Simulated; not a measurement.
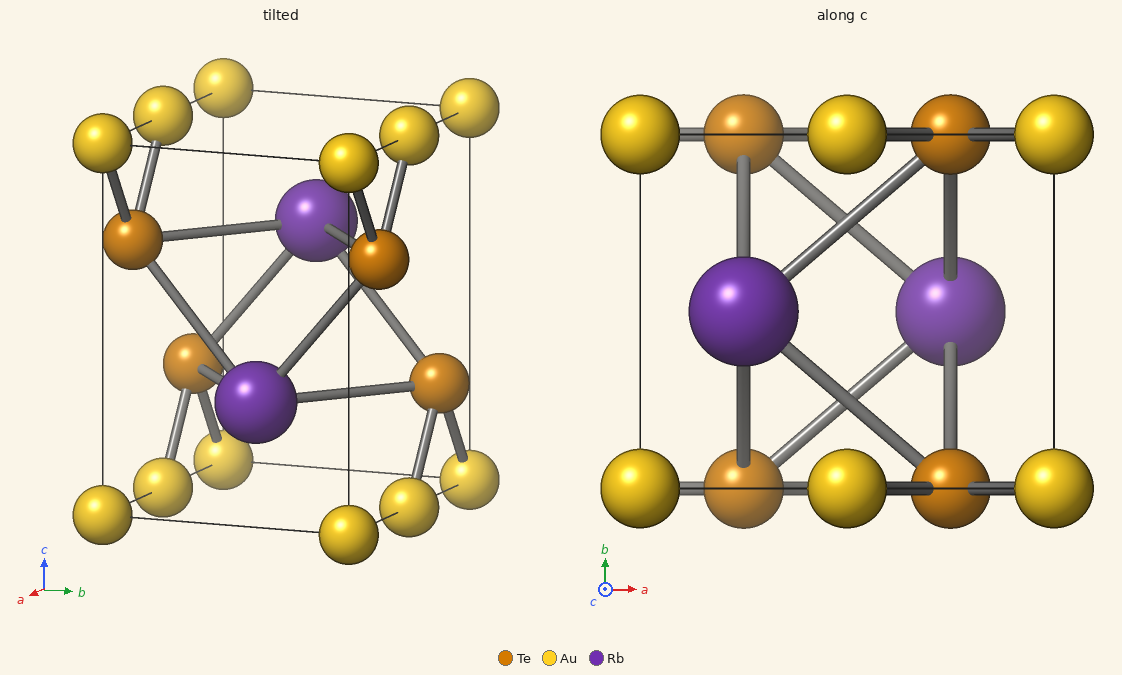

The crystal in a ball-and-stick representation, seen slightly off an axis and along the c axis. One conventional unit cell is framed, with atoms on its boundary repeated. Cell: a = 5.95 Å, b = 5.09 Å, c = 7.22 Å, α = 90.00°, β = 90.00°, γ = 90.00°.

Note that this is a structure as deposited in the Crystallography Open Database, scaled to 100.5 % of the listed volume, and that it hasn't been relaxed. It went into a calculation with the program.

Describe the arrangement of the atoms.

Its composition is RbTeAu. It belongs to space group Pmma (No. 51) and has a primitive orthorhombic lattice. Cell content 2 Rb, 2 Te, 2 Au; Z = 2. The coordination shell of Te holds six Rb and two Au (about 3.9 Å to Rb, 2.6 Å to Au). Each Au is bonded to two Te in a linear arrangement at about 2.6 Å. Not all metal-metal contacts are counted. With all bonds counted the structure is a three-dimensional framework. Leaving out the bonds to Rb, what remains is TeAu chains along [100].

The calculation used DFT, PAW plane waves, PBEsol, with a plane-wave cutoff of 420 eV, a 5×5×4 sampling of the Brillouin zone, Methfessel-Paxton smearing of 0.027 eV, no spin polarisation.

What does the calculation say: metal or gapped?

A semiconductor at this level, with a gap of 0.81 eV on the k-mesh.

What net charge does each kind of atom have (Bader)?

Rb +0.78 e; Te -0.40 e; Au -0.38 e.

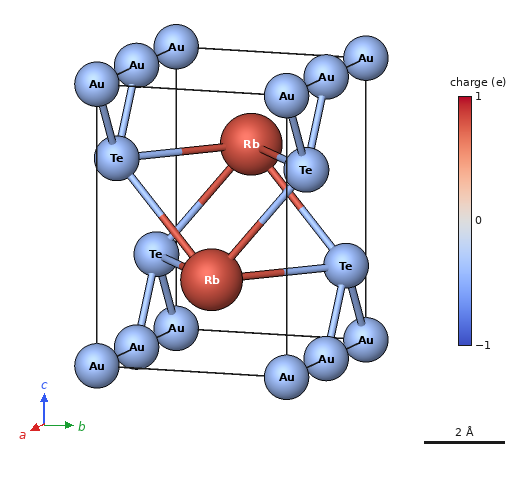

The atoms coloured by those charges. The run's cell of 6 atoms is drawn.

Does the calculation find this structure at rest?

No. The largest force is 0.10 eV/Å, on Te. The pressure is -0.3 GPa, so the cell would contract. The stress isn't hydrostatic: its largest component is 0.7 GPa in size.

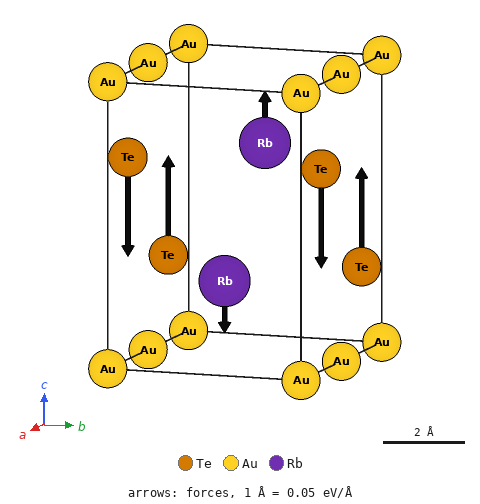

The forces as arrows. The run's cell of 6 atoms is drawn.

Run time: the run behind this (6 atoms in its input) took 74 s of wall time on one thread (processor not recorded). The program was a development build.
